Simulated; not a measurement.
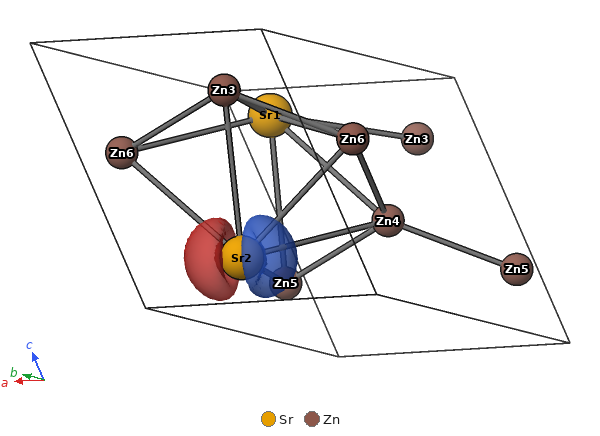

SrZn2: one atom of the 6-atom cell (and its periodic copies) was moved a little. Density after less density before, blue at +0.08 and red at −0.08 e/Å³, seen at an oblique angle; cell a = 4.78 Å, b = 6.02 Å, c = 6.02 Å, α = 80.77°, β = 66.60°, γ = 66.60°. The lobes lie largely inside the PAW sphere, where the density is a smoothed one.

Space group Imma.

Method: DFT PBE, scalar-relativistic, plane waves, PAW.

Q: Find the displaced atom and its direction.

A: Sr2 moved towards the blue lobe, to the right in the picture. In the run the shift was 0.05 Å along [−1 0 0] in the axes of the cell drawn.

Q: What restoring force does the calculation give for this move?

A: The force on it changes by 0.14 eV/Å along the move, against it: a stiffness of about 2.9 eV/Å² for this sublattice shift.

Run times: 120 s (moved atom) and 76 s (base cell), on 2 threads of Arm Neoverse N1, with other jobs on the host.
